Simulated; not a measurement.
```xyz
16
Lattice="5.2610 0.0000 0.0000 0.0000 5.7715 0.0000 0.0000 0.0000 10.2313" Properties=species:S:1:pos:R:3 pbc="T T T"
Ge    2.6305    1.3072    0.0000
Ge    0.0000    4.1929    0.0000
Ge    0.0000    1.3072    5.1157
Ge    2.6305    4.1929    5.1157
Ge    0.0000    1.5786    0.0000
Ge    2.6305    4.4643    0.0000
Ge    2.6305    1.5786    5.1157
Ge    0.0000    4.4643    5.1157
Ge    0.0000    0.0000    2.2318
Ge    2.6305    2.8857    2.2318
Ge    2.6305    0.0000    7.3474
Ge    0.0000    2.8857    7.3474
Ge    2.6305    0.0000    2.8839
Ge    0.0000    2.8857    2.8839
Ge    0.0000    0.0000    7.9996
Ge    2.6305    2.8857    7.9996
```

Space group Fmmm; a cell that goes back to a database of computed crystals (as listed there, or changed since), not necessarily the ambient phase; computed pressure about −2 GPa in this cell.

The calculation used Kohn-Sham DFT of a periodic cell, r2SCAN, built-in PAW.

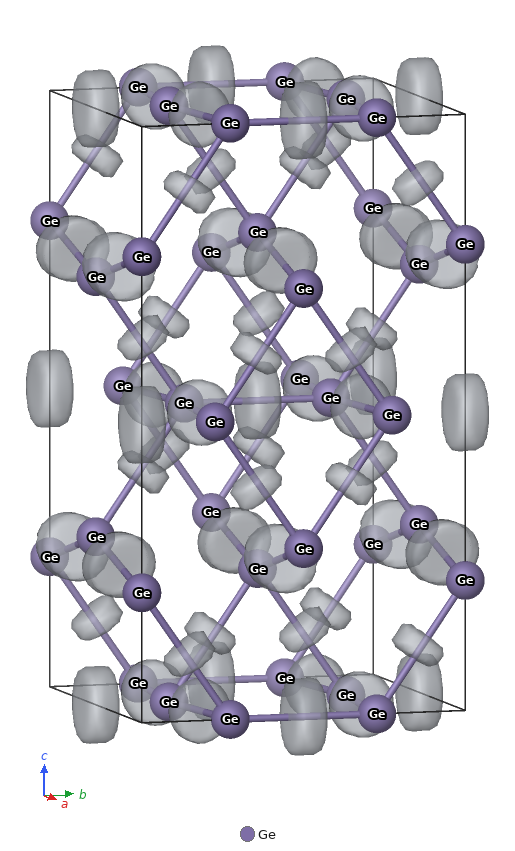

Ge. Isosurface of the ELF at 0.55 (grey), seen slightly off an axis. Only the valence region is drawn (cores and ρ < 0.01 e/Å³ removed). Sticks mark near contacts.

In a PAW calculation such maps are meaningful between the atoms, not at the nuclei.

Q: Where are the electrons localised?

A: At this value the surface marks out 36 regions between bonded Ge–Ge atoms, counted in one cell of 16 atoms. Any copies at cell faces, edges or corners count once. Along the contacts the grid gives the following. Ge–Ge (2.61 Å): the ELF peaks at about 0.70 between the atoms. Ge–Ge (2.71 Å): the ELF peaks at about 0.70 between the atoms.

Q: Metal or insulator at this level of theory?

A: It is metallic or semimetallic at this level of theory: no gap opens.

Cost: a run of the r2SCAN single point behind this (4 atoms in its input) took 28 s of wall time on 2 threads of Arm Neoverse N1, with a peak memory of 0.7 GiB. Command: `dft run input.yaml --threads 2 --pin off --max-ram 5632MiB --backend cpu --events-out ev --progress --plain --runs-dir out`. The host was shared, so the time is rough. The program was a development build.
